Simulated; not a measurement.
```
CELL_PARAMETERS angstrom
2.92672 -2.92672 0.00000
2.92672 2.92672 0.00000
0.00000 0.00000 5.93995
ATOMIC_POSITIONS crystal
Al 0.00000 0.00000 0.00000
Al 0.50000 0.50000 0.50000
Cu 0.50000 0.50000 0.00000
Cu 0.00000 0.00000 0.50000
Cu 0.00000 0.50000 0.25000
Cu 0.50000 0.00000 0.75000
Cu 0.50000 0.00000 0.25000
Cu 0.00000 0.50000 0.75000
```

Space group I4/mmm; a structure from a database of computed crystals, not necessarily the ambient phase; changed on purpose from its base cell (strain +0.015 along x and y, +0.030 along z, atoms carried along); computed pressure about −8 GPa in this cell; computed without spin polarisation.

Theory: DFT PBEsol, scalar-relativistic, plane waves, PAW.

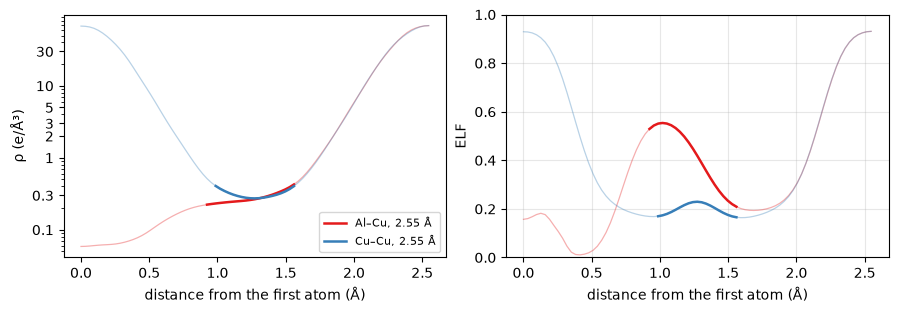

AlCu₃. Valence charge density (pseudo) and ELF along straight lines between neighbouring atoms. Thin, pale parts lie inside the atomic spheres.

In a PAW calculation such maps are meaningful between the atoms, not at the nuclei.

Q: Compare the contacts.

A: Al–Cu (2.55 Å): ρ at the midpoint is about 0.27 e/Å³; the ELF is about 0.40 at the midpoint.
Cu–Cu (2.55 Å): ρ is about 0.27 e/Å³ halfway; the ELF is about 0.25 at the midpoint (no shared electron pair shows on this line).

Cost: the PBEsol single point behind this (4 atoms in its input) took 6.7 s (wall time) on 2 threads of Intel Xeon 6975P-C (Granite Rapids), with a peak memory of 0.64 GiB. The command was `dft run input.yaml --threads 2 --pin off --max-ram 5120MiB --backend cpu --events-out ev --progress --plain --runs-dir out`. The host was shared with other jobs. The program was a development build.
